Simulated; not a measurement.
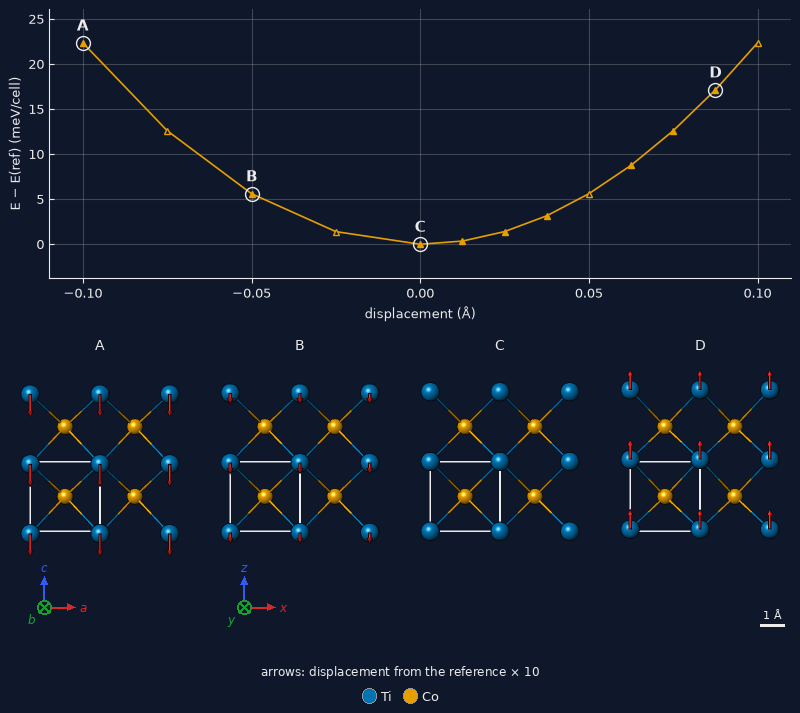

Energy scan for a crystal of TiCo (Pm-3m), in which the whole Ti sublattice is shifted rigidly, along Cartesian [0 0 1], all else fixed. The lettered frames are marked on the plot. Hollow markers are points alike by symmetry, not computed again. Style: ball-and-stick. Shown: the cell of the calculation, repeated 2 × 3 × 2 with one cell outlined, along the b axis. Red arrows: displacements from the reference.

All numbers below come from an electronic-structure code, DFT PBEsol, scalar-relativistic, plane waves, PAW. Settings: plane-wave cutoff 420 eV; k-point mesh 16 × 16 × 16; occupations gaussian; smearing width 0.15 eV; collinear spin. Energies (free energies at the smearing named) are counted from the cell as listed in its source, which wasn't relaxed.

Question: Describe the profile.

Answer: Of the computed points the lowest is at the displacement 0.00 Å, 0.0 meV/cell. The end points stand at 22.3 meV/cell (−0.10 Å) and 22.3 meV/cell (0.10 Å). A fit over the points gives a curvature at zero of about 4.5 eV/Å² per cell. The well is symmetric. At the highest point the shortest interatomic distance is 2.53 Å, against 2.59 Å in the reference. The distortion takes the space group from Pm-3m to P4mm.

The computed points:

| displacement (Å) | E − E(ref) (meV/cell) |
| --- | --- |
| −0.1000 | 22.3 |
| −0.0750 | 12.6 |
| −0.0500 | 5.6 |
| −0.0250 | 1.4 |
| 0.0000 | 0.0 |
| 0.0125 | 0.4 |
| 0.0250 | 1.4 |
| 0.0375 | 3.2 |
| 0.0500 | 5.6 |
| 0.0625 | 8.8 |
| 0.0750 | 12.6 |
| 0.0875 | 17.1 |
| 0.1000 | 22.3 |

Points that are alike by symmetry were computed once.

Run times: 9 of the runs behind this (PBEsol single point; inputs of 2 atoms) needed 9 to 35 s of wall time each (median 32 s), on one thread of Intel Xeon 6975P-C (Granite Rapids). Launch command: `dft run input.yaml --threads 1 --pin off --max-ram 2560MiB --backend cpu --events-out ev --progress --plain --runs-dir out`. The hosts were shared, so the times are rough. The program was a development build.
